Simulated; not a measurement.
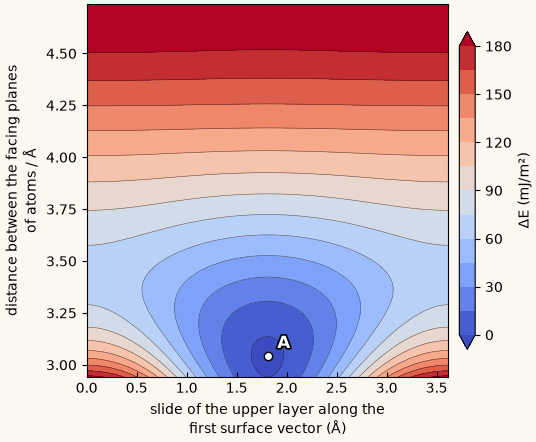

A bilayer of two HfS₂ sheets (1T type), the upper one turned by 180 degrees about the normal (6 atoms in the cell). The upper layer of a bilayer is slid along a line and lifted, both layers rigid. The first coordinate is: slide of the upper layer along the first surface vector, from S4 above S3; the second: distance between the facing planes of atoms. The scan uses a 6 × 6 grid; 24 points were computed and 12 follow by symmetry. Points are written as (first, second). Energies are in mJ/m², from the lowest grid point. These are results of DFT PBE+D3(BJ), scalar-relativistic, plane waves, PAW, not measurements. Settings: cutoff 420 eV, k-mesh 9×9×1, gaussian smearing 0.05 eV, no spin polarisation.

In the figure: filled contours, one colour for all values above the top of the scale, the point A. Between grid points the surface is interpolated.

### What is the easiest way out of the well at A, and how high is the barrier?

The easiest path leads from the well at about (1.81 Å, 3.04 Å) to its copy one period on. Its highest point lies about 72 mJ/m² above the bottom of the first well on the interpolated surface, at (0.00 Å, 3.46 Å). This is the barrier on the constrained surface; relaxing the other coordinates would change it.

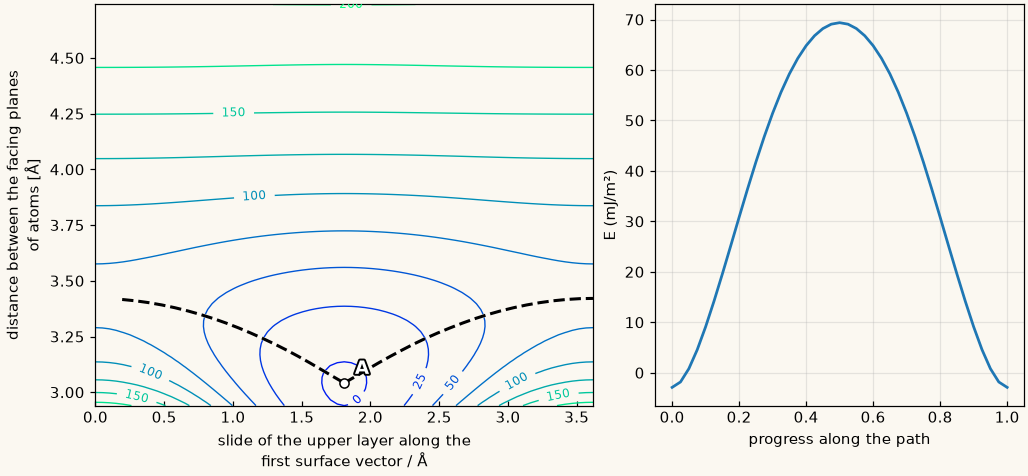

Drawn: contour lines labelled in mJ/m² (none above 200), a line along the lowest path, the energy along the path at the right. Between grid points the surface is interpolated.

PAW datasets: the set soft_1.

The run behind this (6 atoms in its input) took 15 min (wall time) on one thread of AMD EPYC 7R43 (Zen 3). Command: `dft run input.yaml --threads 1 --pin off --max-ram 3072MiB --backend cpu --events-out ev --progress --plain --runs-dir out`. The host was shared, so the time is rough. The program was a development build.
